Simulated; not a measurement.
Consider TaMoW.

Input

```
crystal:
  lattice:
    - [0.0, 2.2938262253, 6.7700124024]
    - [1.6047254318, 0.0, 6.7700124024]
    - [1.6047254318, 2.2938262253, 0.0]
  atoms:
    - { symbol: Ta, position: [0.6662565993, 0.6662565993, 0.3337434007] }
    - { symbol: Mo, position: [0.9976595404, 0.9976595404, 0.0023404596] }
    - { symbol: W, position: [0.3360848403, 0.3360848403, 0.6639151597] }
basis:
  ecutwfc: 420
kpoints:
  mp_grid: { grid: [18, 18, 18] }
  band_path:
    path:
      - [[0.0, 0.0, 0.0], [0.5, 0.0, 0.5], [0.0, -0.5, 0.5], [-0.5, -0.5, 0.0], [0.0, 0.0, 0.0], [0.0, -0.38640096, -0.38640096]]
      - [[0.0, -0.61359904, 0.38640096], [0.0, -0.5, 0.5]]
      - [[0.5, 0.0, 0.5], [0.5, -0.14169168, 0.35830832]]
      - [[-0.5, -0.85830832, -0.35830832], [-0.5, -0.5, 0.0]]
    npoints: 14
hamiltonian:
  xc: pbe
scf:
  occupations: { method: gaussian, width: 0.1 }
  n_extra_bands: 7
output:
  forces: true
  stress: true
  eigenvalues: true
  populations: true
  dos: { projected: true, de: 0.02, nscf_kmesh: { grid: [22, 22, 22] } }
  bader: true
  write_density: true
  write_potential: true
  elf: true
  volumetric_format: npy
```

Launched as:

```sh
dft run input.yaml --threads 4 --pin off --max-ram 8192MiB --backend cpu --events-out ev --progress --plain --runs-dir out
```

Below, planes, directions and counts refer to the conventional cell (a = 3.21 Å, b = 4.59 Å, c = 13.54 Å, α = 90.00°, β = 90.00°, γ = 90.00°).

Space group Fmm2; a structure generated by program, which may or may not match a known phase; computed without spin polarisation.

Method: DFT PBE, scalar-relativistic, plane waves, PAW.

> Predict the valence pseudo-density and electron localisation function between the atoms.

Ta–Ta (2.80 Å): ρ is about 0.34 e/Å³ halfway; the ELF is about 0.30 at the midpoint.
Mo–Mo (2.80 Å): ρ is about 0.33 e/Å³ halfway; the ELF is about 0.30 at the midpoint (no shared electron pair shows on this line).
W–W (2.80 Å): the density is about 0.38 e/Å³ at the midpoint; the ELF is about 0.40 at the midpoint.
Bader's partition of the density gives Ta +0.35, Mo −0.11 and W −0.24 e.

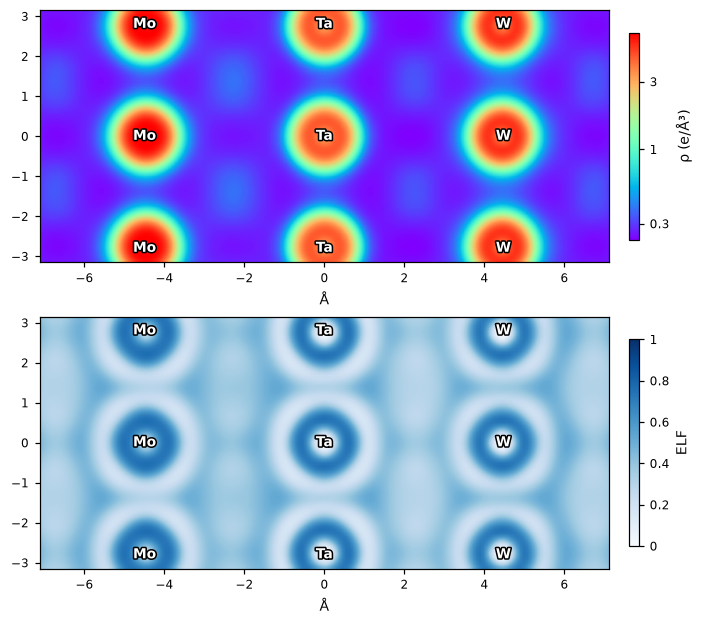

Computed valence pseudo-density and electron localisation function on the (110) plane of the conventional cell, in this order. 

Core electrons are frozen (PAW), and the valence fields are smoothed inside the atomic spheres.

Timing: a run of the PBE single point behind this (3 atoms in its input) needed 69 s of wall time on 4 threads of Arm Neoverse V2, with a peak memory of 1.6 GiB. The host was shared, so the time is rough. The program was a development build.
